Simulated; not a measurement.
Read the following structure.

```cif
data_structure
_symmetry_space_group_name_H-M 'P 1'
_symmetry_Int_Tables_number 1
_cell_length_a 4.8582
_cell_length_b 4.8582
_cell_length_c 5.4806
_cell_angle_alpha 90.000
_cell_angle_beta 90.000
_cell_angle_gamma 120.000
_cell_volume 112.02
loop_
_atom_site_label
_atom_site_type_symbol
_atom_site_fract_x
_atom_site_fract_y
_atom_site_fract_z
_atom_site_occupancy
Si1 Si 0.00000 0.50000 0.33333 1
Si2 Si 0.50000 0.50000 0.66667 1
Si3 Si 0.50000 0.00000 0.00000 1
O1 O 0.60053 0.80027 0.83333 1
O2 O 0.80027 0.60053 0.50000 1
O3 O 0.80027 0.19973 0.16667 1
O4 O 0.39947 0.19973 0.83333 1
O5 O 0.19973 0.39947 0.50000 1
O6 O 0.19973 0.80027 0.16667 1
```

### Characterise the structure given above.

Chemical formula SiO₂. It is primitive hexagonal, space group P6_422 (No. 181). With Z = 3, the cell contains 3 Si, 6 O. Each Si atom is coordinated by four O in a distorted tetrahedral arrangement at 1.58 Å. Around each O lie two Si in a bent arrangement at 1.58 Å. The bonds build a three-dimensional framework.

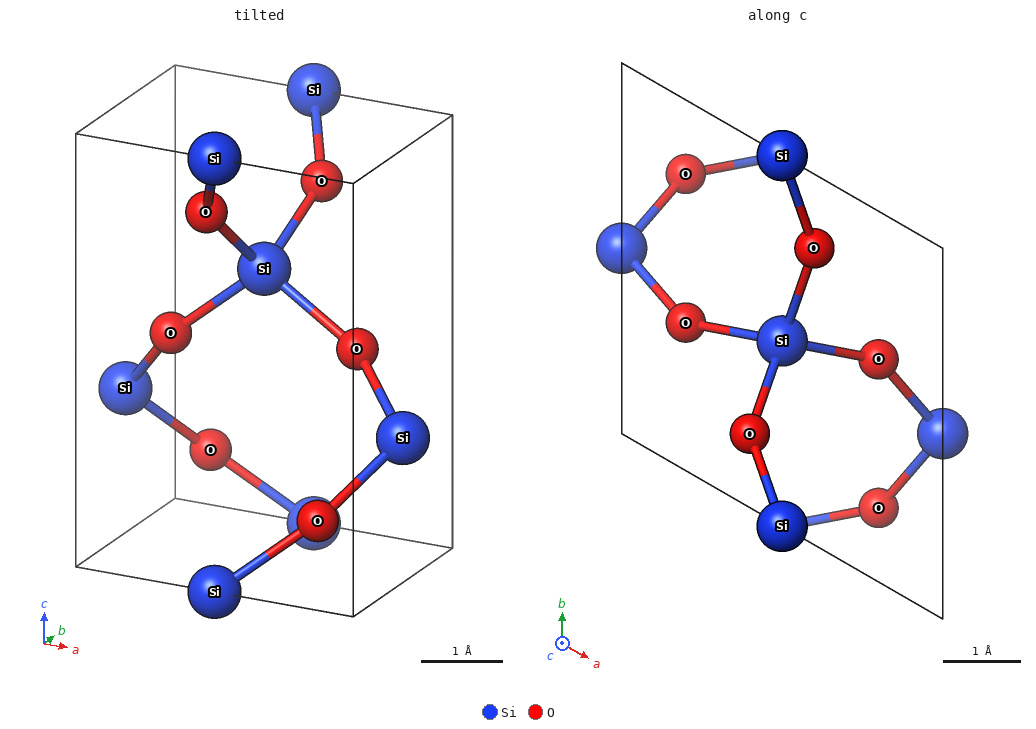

The figure gives a ball-and-stick picture of the atoms, viewed slightly off an axis and along the c axis. One conventional unit cell is outlined, and atoms on its boundary appear in each equivalent place.

The model was built from a structure listed in the Materials Project. It was relaxed with the program, DFT LDA, scalar-relativistic, plane waves, PAW under a constraint or pressure on the cell, so some stress remains.

At this level of theory the run's own cell isn't at rest (compressed, at 12 GPa), so its distances can differ from those at equilibrium, the more so the softer the solid.

The run behind this (9 atoms in its input) took 29 s of wall time on 2 threads of Arm Neoverse V2, with a peak memory of 0.35 GiB. Command: `dft run input.yaml --threads 2 --pin off --max-ram 5120MiB --backend cpu --events-out ev --progress --plain --runs-dir out`. The host was shared, and the program was a development build.
